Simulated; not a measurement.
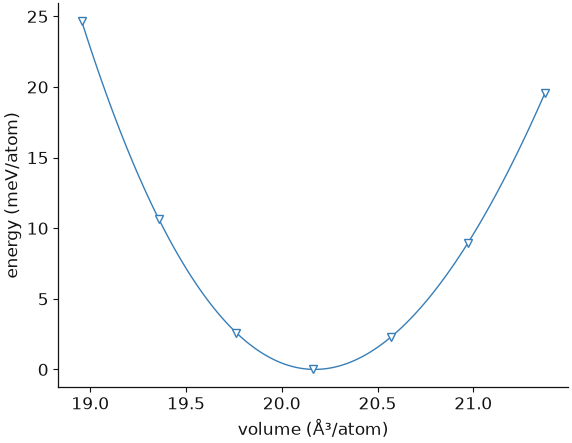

The figure shows the energy against volume.

How it was computed, with an electronic-structure code: all-electron LAPW DFT, no spin polarisation; energies at scaled volumes of the given cell, shape and fractions fixed, counted from the fit's minimum, third-order Birch-Murnaghan fit. Level: r2SCAN.

Q: For which of these solids was it computed?
A. Si, Fd-3m (No. 227)
B. NbRu, P4/mmm (No. 123)
C. NaCl, Pm-3m (No. 221)

A: A, Si: energy from 0.00 meV/atom to 24.68 meV/atom, V0 20.17 Å³/atom, B0 96.7 GPa. The others give: NbRu, energy from 0 meV/atom to 127 meV/atom, V0 15.78 Å³/atom, B0 247 GPa; NaCl, energy from 0.04 meV/atom to 15.61 meV/atom, V0 20.71 Å³/atom, B0 29.4 GPa.

For NbRu, limits of the calculation: the atomic fractions, and in a volume scan the shape, are frozen while scaling, which makes layered, chain and framework solids too stiff.

Cost: 3 timed runs behind this (r2SCAN equation of state; inputs of 2 atoms) took 35 s to 4.2 min of wall time each, on one thread of various Arm Neoverse and Intel Xeon processors. The hosts were shared with other jobs. The program was a development build.
